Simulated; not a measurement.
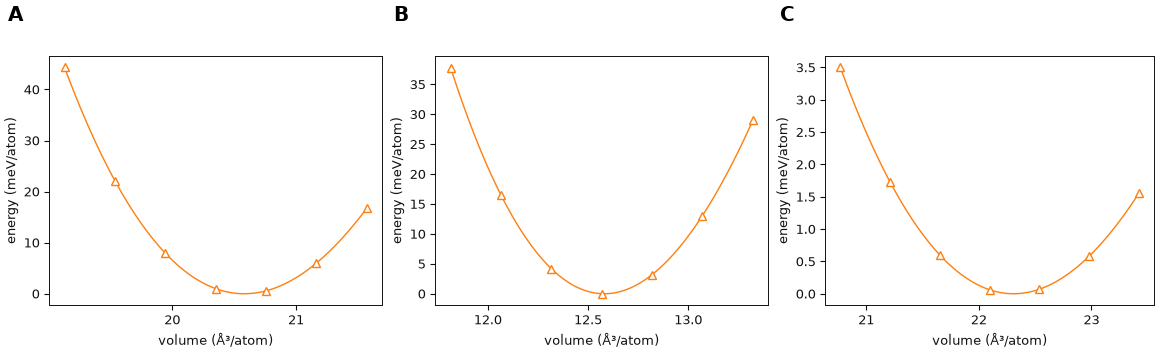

Each panel shows the energy against volume for one of these solids: HfC, Fm-3m (No. 225); Li, P2_13 (No. 198); TaS₂, R3m (No. 160).

Method: plane-wave DFT, no spin polarisation; energies at scaled volumes of the given cell, shape and fractions fixed, counted from the fit's minimum, third-order Birch-Murnaghan fit. Level: PBE.

Q: Match the panels to the solids.

A: A is TaS₂ (energy from 0.57 meV/atom to 44.31 meV/atom, V0 20.58 Å³/atom, B0 122 GPa); B is HfC (energy from 0.00 meV/atom to 37.80 meV/atom, V0 12.58 Å³/atom, B0 234 GPa); C is Li (energy from 0.06 meV/atom to 3.50 meV/atom, V0 22.31 Å³/atom, B0 9.6 GPa).

For TaS₂, limits of the calculation: the atomic fractions, and in a volume scan the shape, are frozen while scaling, which makes layered, chain and framework solids too stiff.

Cost: 3 timed runs behind this (PBE equation of state; inputs of 2 to 4 atoms) needed 7 to 16 s of wall time each, on 1 to 2 threads of various Arm Neoverse and Intel Xeon processors. The hosts were shared with other jobs. The program was a development build.
